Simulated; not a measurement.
## Electronic structure of TePtSe in real space

```
CELL_PARAMETERS angstrom
3.90767 0.00000 0.00000
-1.95383 3.38414 0.00000
0.00000 0.00000 5.34241
ATOMIC_POSITIONS crystal
Pt 0.33333 0.66667 0.99249
Te 0.00000 0.00000 0.25261
Se 0.66667 0.33333 0.75490
```

Space group P3m1; a cell that goes back to a database of computed crystals (as listed there, or changed since), not necessarily the ambient phase; computed pressure about 2 GPa in this cell.

All numbers below come from Kohn-Sham DFT of a periodic cell, PBE, built-in PAW.

Core electrons are frozen (PAW), and the valence fields are smoothed inside the atomic spheres.

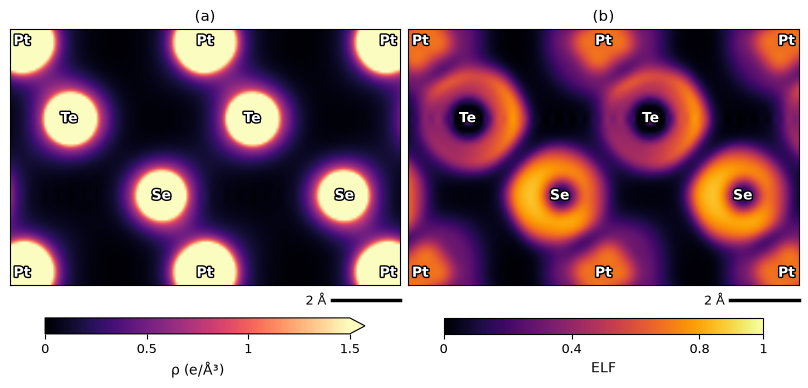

Figure 1. (a) valence charge density (pseudo); (b) ELF on the (110) plane of the conventional cell.

Interpret the plot.

Answer.
- The section cuts through Pt, Te and Se sites.
- Pt–Se (2.59 Å): ρ is about 0.5 e/Å³ halfway; the ELF is about 0.45 at the midpoint.
- Te–Pt (2.65 Å): the density is about 0.53 e/Å³ at the midpoint; the ELF is about 0.55 at the midpoint.
- Between the atoms the lowest density in this plane is 0.02 e/Å³.
- The features right at Pt lie inside the PAW spheres, where the map follows smoothed inner orbitals and isn't to be read closely.

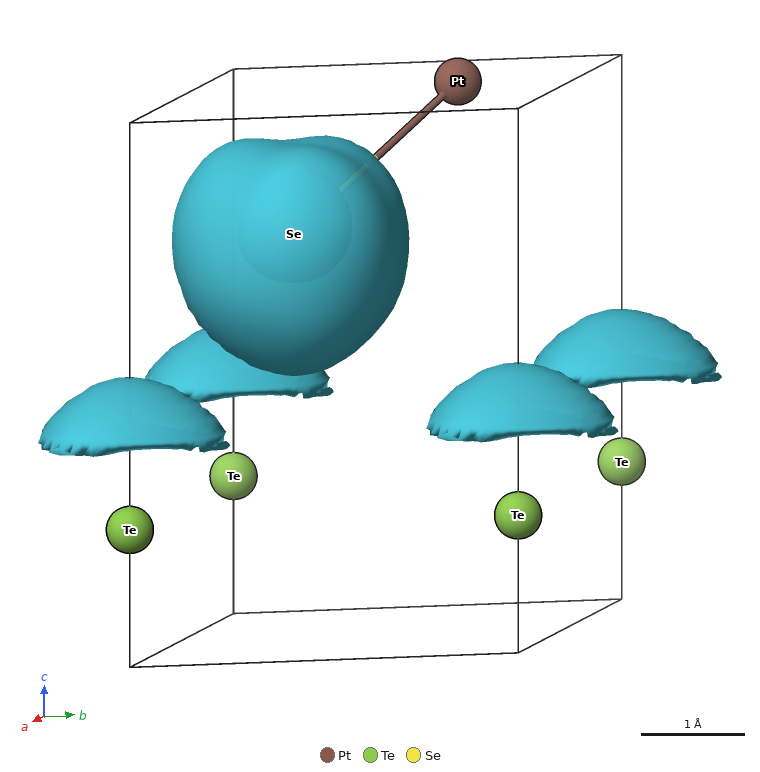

Figure 2. Isosurface of the ELF at 0.65 (cyan), seen slightly off an axis. Only the valence region is drawn (cores and ρ < 0.01 e/Å³ removed). Sticks mark near contacts.

Describe the localisation domains.

Answer. At this value the surface marks out one lobe on Te, pointing away from the bonds (lone pairs) and one region wrapped around Se (its valence shell), counted in one cell of 3 atoms. Regions shared between cells count once.

Metal or insulator at this level of theory?

Answer. It has no gap at the Fermi level in this calculation; for some compounds with open d or f shells that is a failure of the functional, or of the magnetic order tried, and not a property.

Timing: the PBE single point behind this (3 atoms in its input) took 5.8 s of wall time on 2 threads of Intel Xeon at 2.7 GHz, with a peak memory of 0.42 GiB. Command: `dft run input.yaml --threads 2 --pin off --max-ram 5120MiB --backend cpu --events-out ev --progress --plain --runs-dir out`. The host was shared, and the program was a development build.
